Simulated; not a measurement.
**ZrSe2: density, localisation and related maps**

```
Zr Se
1.0
     3.59584    0.00000    0.00000
    -1.79792    3.11409    0.00000
     0.00000    0.00000    5.58134
Zr Se
1 2
Direct
  0.00000 0.00000 0.00000
  0.33333 0.66667 0.28482
  0.66667 0.33333 0.71518
```

Space group P-3m1; computed pressure about 15 GPa in this cell.

These are results of DFT, r2SCAN, PAW with the program's default frozen-core files, scalar-relativistic; relaxation of cell and atoms, not measurements.

The density is the valence pseudo-density of a PAW calculation; it isn't the true density close to the nuclei.

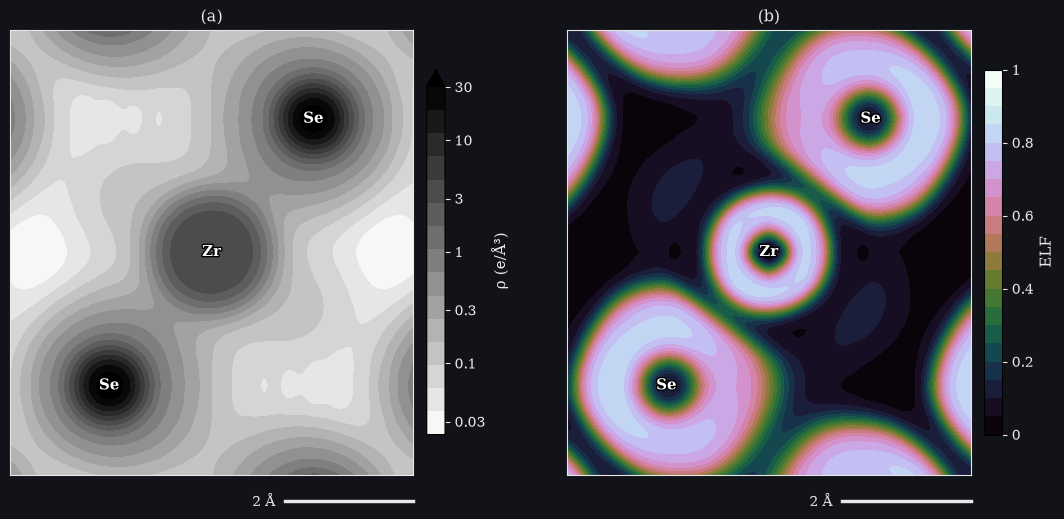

Figure 1. (a) valence pseudo-density; (b) electron localisation function on the (110) plane of the conventional cell.

**Describe what can be read from this map.**

- Atoms in the plane: Zr and Se.
- Zr–Se (2.61 Å): the density is about 0.44 e/Å³ at the midpoint; the ELF is about 0.40 at the midpoint.
- Between the atoms the lowest density in this plane is 0.02 e/Å³.
- The features right at Zr lie inside the PAW spheres, where the map follows smoothed inner orbitals and isn't to be read closely.

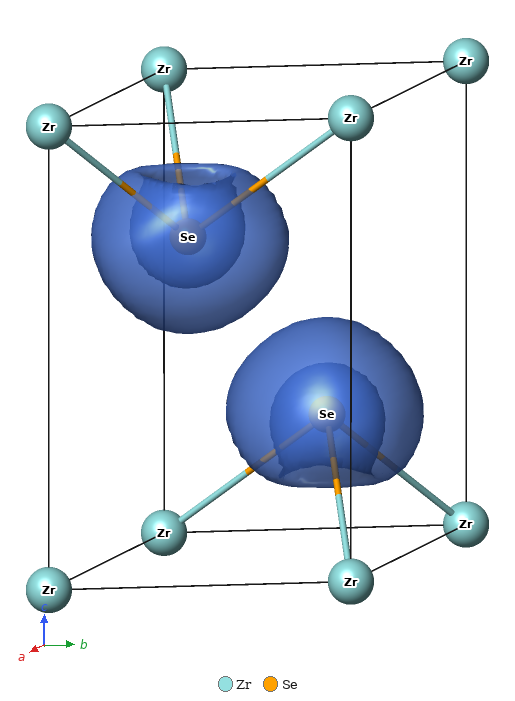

Figure 2. Isosurface of the electron localisation function at 0.75 (blue), seen slightly off an axis. Only the valence region is drawn (cores and ρ < 0.01 e/Å³ removed). Sticks mark near contacts.

**Identify the bonds, lone pairs and shells in this picture.**

The surface consists of two regions wrapped around Se (the valence shell of each), counted in one cell of 3 atoms. Regions shared between cells count once.

The r2SCAN relaxation behind this (3 atoms in its input) needed 50 s (wall time) on one thread of Arm Neoverse V1, with a peak memory of 0.57 GiB. The command was `dft run input.yaml --threads 1 --pin off --max-ram 3072MiB --backend cpu --events-out ev --progress --plain --runs-dir out`. The host was shared with other jobs. The program was a development build.
